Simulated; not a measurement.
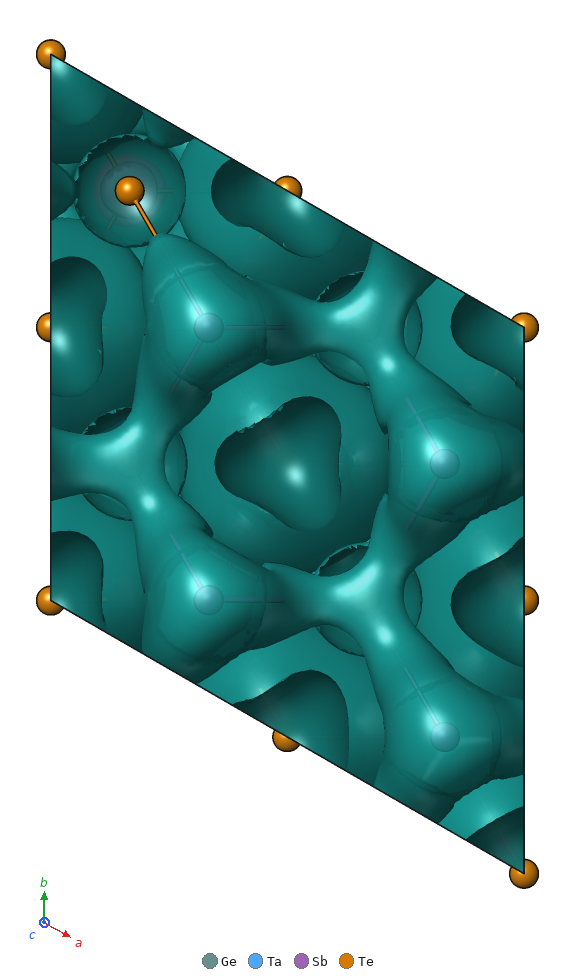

Ta on an antimony site in GeSb4Te7 (48-site supercell, charge +1 at the neutral defect's positions). Change of density from the neutral defect, for each electron removed, positive where density is lost: teal surfaces at +0.001 and pink ones at −0.001 1/Å³, in the supercell (defect at the centre) seen along the c axis (the regions close to the nuclei are left out). Cores are masked to 0.8 Å (Ge), 1.0 Å (Ta), 0.9 Å (Sb) and 0.9 Å (Te).

Host space group P-3m1; k mesh 3×3×1, Gaussian smearing of 0.05 eV; spin-polarised; the charge is compensated by a uniform background, with no correction for the cell's size. The host cell comes from a database of computed structures, not from a measurement. Periodic copies of the defect are only 8.6 Å apart, so its states may overlap. The defect started at one place with small seeded moments; other sites and spin states weren't tried.

Level of theory: DFT PBE, scalar-relativistic, plane waves, PAW.

In a PAW calculation such maps are meaningful between the atoms, not at the nuclei.

> Does the defect hold the charge?

The map is the change of the whole density, so it holds the host's screening as well as the carrier: about 20 % of it stands above the even share that like atoms far from the site hold, and about 25 % lies on the seven atoms within 2.9 Å of the site, out of 48.
Shares are sums over atomic cells sized by the Bader volumes.
The moment goes from 1.9 to 1.0 μB.
The moment changes by about one μB, so the electron removed is of one spin; this alone doesn't say whether it belongs to the defect or to a host band.
The neutral cell has no gap at its Fermi level: its highest electrons sit in a partly filled band, so moments needn't be whole; PBE's narrow gaps, its spreading of carriers and the small cell can add to this.

Time and hardware: 4 timed runs behind this (inputs of 48 atoms) needed 35 s to 42 min of wall time each, on 8 threads of Arm Neoverse V1. Launch command: `dft run input.yaml --threads 8 --pin off --max-ram 16384MiB --backend cpu --events-out ev --progress --plain --runs-dir out`. The machines were shared with other jobs. The program was a development build.
